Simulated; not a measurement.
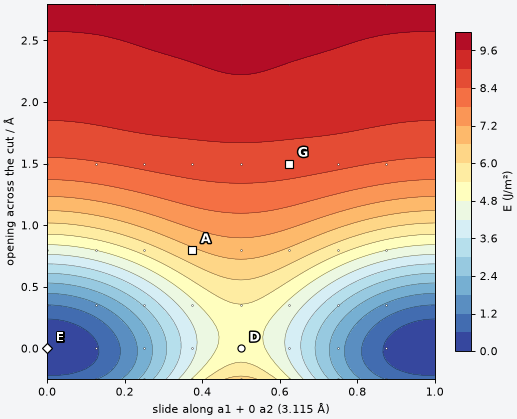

AlGaN₂ (P-4m2, No. 115; 12 atoms in the cell). Rigid slide and opening across a plane, one cut a cell; the plane is (0 0 1) of the conventional cell, and the faces at the cut hold Ga and N. Coordinates scanned: (1) slide along a1 + 0 a2 (3.115 Å); (2) opening across the cut. Nothing is relaxed (rigid halves). The grid has 8 × 6 points; 30 points were computed and 18 follow by symmetry. Points are written as (first, second). All energies are given in J/m² relative to the lowest grid point. The band gap closes in part of the range. These are results of DFT LDA, scalar-relativistic, plane waves, PAW, not measurements. Settings: cutoff 520 eV, k-mesh 7×7×2 in the order of the run's cell vectors, gaussian smearing 0.05 eV, no spin polarisation.

The picture shows filled contours, dots at the grid points, lettered points. Between grid points the surface is interpolated.

### Rank the lettered points by energy, lowest first.

E (0.0 J/m²), D (5.1 J/m²), A (6.5 J/m²), G (8.7 J/m²).

### What kind of point is each of A, D, E: minimum, saddle, maximum or slope?

A: on a slope; D: saddle point; E: minimum. (In these two coordinates alone; a stationary point may lie a little off the grid point.)

PAW datasets: the set soft_1.

Timing: the run behind this (12 atoms in its input) took 19 min (wall time) on 2 threads of Arm Neoverse N1. The command was `dft run input.yaml --threads 2 --pin off --max-ram 4096MiB --backend cpu --events-out ev --progress --plain --runs-dir out`. The host was shared, so the time is rough. The program was a development build.
